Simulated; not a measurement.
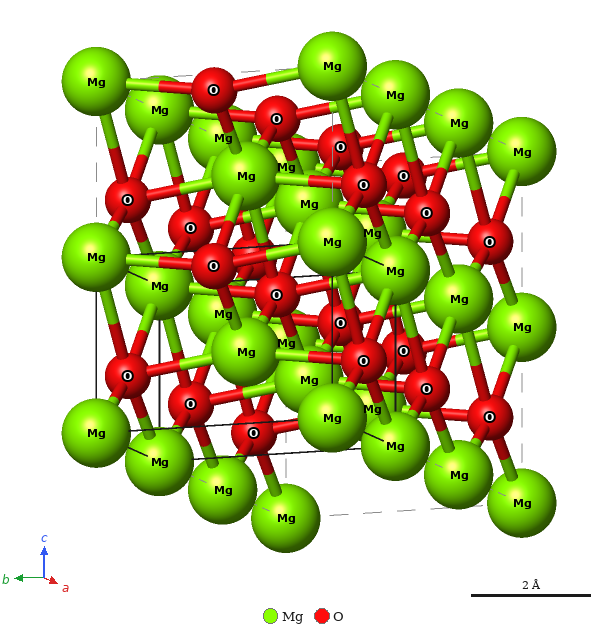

Structure drawing (ball-and-stick), viewed from a general direction. The picture spans 3×1×2 cells, one conventional unit cell being drawn with solid lines.

What structure is drawn here?

The formula is MgO. It belongs to space group Imm2 (No. 44) and has a body-centred orthorhombic lattice. It has 4 atoms to the cell (2 Mg, 2 O). Around each Mg lie six O in a distorted octahedral arrangement at about 1.9 to 2.3 Å. The O atoms are each bonded to six Mg in a distorted octahedral arrangement at about 1.9 to 2.3 Å. The bonds build a three-dimensional framework.

The structure comes from a measured structure from the Crystallography Open Database. The cell was then strained or its atoms displaced on purpose. It was run through an electronic-structure code as a DFT input.

At this level of theory the run's own cell isn't at rest (compressed, at 5 GPa and force components up to 1.0 eV/Å), so its distances can differ from those at equilibrium, the more so the softer the solid.

The PBE single point behind this (2 atoms in its input) took 1.8 s of wall time on one thread of Intel Xeon 6975P-C (Granite Rapids), with a peak memory of 0.38 GiB. The host was shared with other jobs. The program was a development build.
